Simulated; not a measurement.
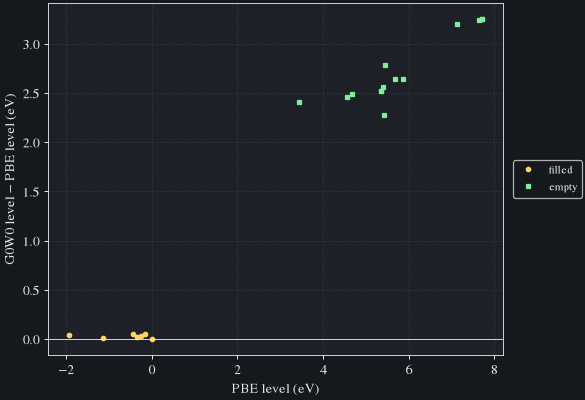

Change of each level from PBE to G0W0 against its PBE energy, both sets counted from their own valence top.

System: rocksalt KH, space group Fm-3m, 2 atoms in the primitive cell, relaxed with r2SCAN; cubic a = 5.658 Å. Starting point: PBE, built-in PAW set, no spin polarisation, no spin-orbit coupling, 4×4×4 k mesh, 420 eV cutoff, fixed occupations. Many-body step: G0W0 with empty bands 335, screening cutoff 220 eV and frequency treatment contour deformation.

### What does G0W0 do to the gap?

Over the k points that were corrected, the smallest gap goes from 3.44 eV in PBE (direct at L) to 5.85 eV in G0W0 (direct at L), a change of +2.41 eV (+70 %).

### What are the quasiparticle weights at the band edges?

The quasiparticle weight (renormalisation factor) lies between 0.72 and 0.82 for the top filled and first empty levels.

### Is the valence band stretched or squeezed?

Down to 1.9 eV under the top, the filled levels keep their spacing within a few percent.

| k point | PBE direct gap (eV) | G0W0 direct gap (eV) |
| --- | --- | --- |
| L | 3.44 | 5.85 |
| W | 5.51 | 7.99 |
| X | 5.87 | 8.10 |

The k mesh is coarse (spacing up to 0.48 Å⁻¹), so the values aren't converged. Bands, cutoffs and mesh are finite, so these values aren't at the basis limit.

Cost: the run behind this (2 atoms in its input) took 4.5 min of wall time on 2 threads (processor not recorded). Command: `dft run input.yaml --threads 2 --pin off --max-ram 2211MiB --backend cpu --events-out ev --progress --plain --runs-dir out`. The program was a development build.
